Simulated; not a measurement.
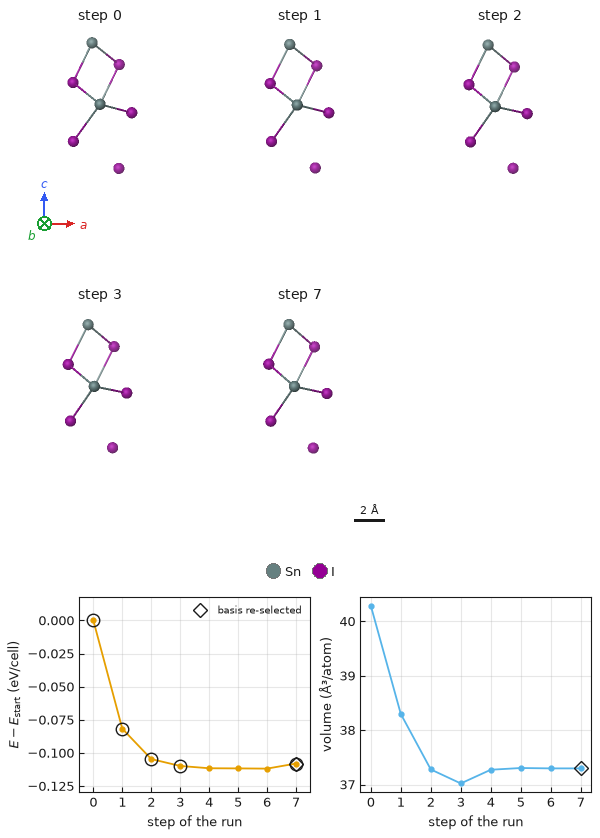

Frames of a relaxation of solid SnI$_{2}$ (built on the database structure type), marked on the history of the run. The picture is a ball-and-stick view of the atoms within 5.0 Å of the atom that moves most (axes of the larger cell on standard axes (2 times the calculation's cell)), seen along the b axis.

Level of theory: DFT, PBEsol, plane waves, PAW. (plane-wave cutoff 420 eV; k-point mesh 6 × 4 × 2; occupations fermi dirac; smearing width 0.03 eV; no spin polarisation; cell and atoms relaxed; force threshold 0.01 eV/Å; at most 120 steps)

What happens along the run?

The energy falls by 0.108 eV per cell of the calculation in 6 accepted moves (7 points after the start). The largest force component goes from 0.11 to 0.0015 eV/Å. The pressure goes from −1.21 to 0.00 GPa. The SCF was repeated once at an unchanged geometry on a basis and grid sized afresh for the cell, which shifted the energy by 3.8 meV per cell of the calculation at most. The largest moves relative to the cell, 0.11 Å, are those of Sn atoms. By element the largest moves are Sn 0.11 Å, I 0.07 Å. The volume changes by −7.4 %, with a 14.552 → 14.187 Å (−2.5 %), b 4.491 → 4.389 Å (−2.3 %), c 11.102 → 10.791 Å (−2.8 %), α 89.8° → 90.0°, β 91.8° → 92.4°. Near-neighbour distances that change, for instance: I–Sn 3.853 → 3.609 Å, I–Sn 3.831 → 3.602 Å, I–Sn 3.274 → 3.194 Å, I–Sn 3.010 → 3.033 Å. Among the angles between lasting bonds that change: I–Sn–I 162.9° → 159.3°, I–Sn–I 82.5° → 79.4°, I–Sn–I 82.3° → 79.5°. Within 0.06 Å the space group is C2/m at the start and C2/m at the end; at a tighter tolerance it can be lower. The run took 69 s on 4 threads of Arm Neoverse V2, with other jobs on the host, peak memory 1.3 GiB. Energy changes below include the shifts from bases selected anew. From step 0 to 1: I atoms move most (0.04 Å), volume −4.9 %, energy −81.7 meV per cell of the calculation. From step 1 to 2: Sn atoms move most (0.06 Å), volume −2.7 %, energy −22.9 meV per cell of the calculation. From step 2 to 3: Sn atoms move most (0.04 Å), volume −0.7 %, energy −5.2 meV per cell of the calculation. From step 3 to 7: I atoms move most (0.04 Å), volume +0.7 %, energy +1.8 meV per cell of the calculation.

Limits of the set-up: without a dispersion correction the spacing of layers or molecules that only dispersion holds together is unreliable.
